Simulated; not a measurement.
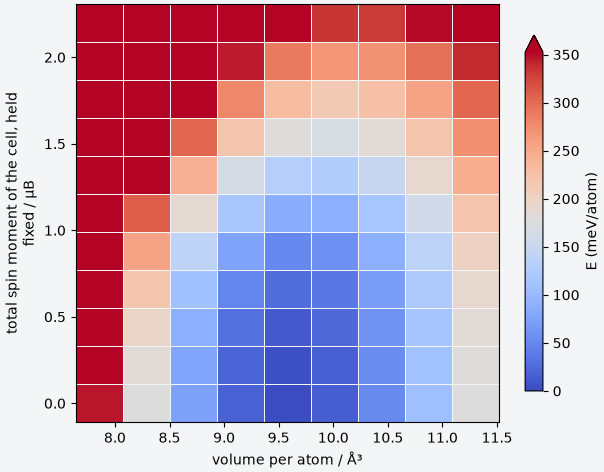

Energy landscape of CoN (F-43m, No. 216; 2 atoms in the cell). The energy is mapped over volume and a fixed ferromagnetic moment. The first coordinate is: volume per atom; the second: total spin moment of the cell, held fixed. Nothing is relaxed (shape and fractional coordinates fixed). The scan uses a 9 × 11 grid. Points are written as (first, second). Energies: meV/atom, counted from the lowest grid point. The moment is held fixed and parallel; antiferromagnetic orders weren't tried. Theory: DFT PBE, scalar-relativistic, plane waves, PAW. Settings: cutoff 520 eV, k-mesh 20×20×20, gaussian smearing 0.15 eV.

The picture shows one coloured cell a grid point, one colour for all values above the top of the scale. 

Question: What does the map say about the system?

Answer: The lowest grid point is at (9.58 Å³, 0.00 μB). It lies on the edge of the map, which is a mirror line here (the non-magnetic state). The highest grid point, (7.86 Å³, 2.20 μB), lies 943 meV/atom above the lowest.

Grid values (meV/atom):

| second ↓, first → | 7.86 | 8.29 | 8.72 | 9.15 | 9.58 | 10.01 | 10.44 | 10.87 | 11.30 |
| --- | --- | --- | --- | --- | --- | --- | --- | --- | --- |
| 2.20 | 943 | 706 | 540 | 430 | 364 | 334 | 331 | 350 | 387 |
| 1.98 | 823 | 599 | 445 | 345 | 289 | 266 | 271 | 297 | 340 |
| 1.76 | 730 | 516 | 371 | 279 | 230 | 214 | 225 | 256 | 304 |
| 1.54 | 646 | 441 | 304 | 220 | 178 | 168 | 184 | 221 | 273 |
| 1.32 | 567 | 372 | 243 | 166 | 130 | 126 | 148 | 189 | 246 |
| 1.10 | 496 | 309 | 187 | 116 | 87 | 88 | 115 | 160 | 221 |
| 0.88 | 436 | 256 | 140 | 75 | 51 | 57 | 88 | 137 | 202 |
| 0.66 | 393 | 218 | 108 | 47 | 26 | 36 | 70 | 123 | 190 |
| 0.44 | 367 | 195 | 88 | 30 | 12 | 24 | 60 | 114 | 183 |
| 0.22 | 352 | 182 | 76 | 20 | 3 | 16 | 53 | 109 | 179 |
| 0.00 | 346 | 177 | 72 | 17 | 0 | 14 | 51 | 107 | 178 |

Time for the 99 points that were run: 26 min on 2 threads of Arm Neoverse V1, on a shared host.
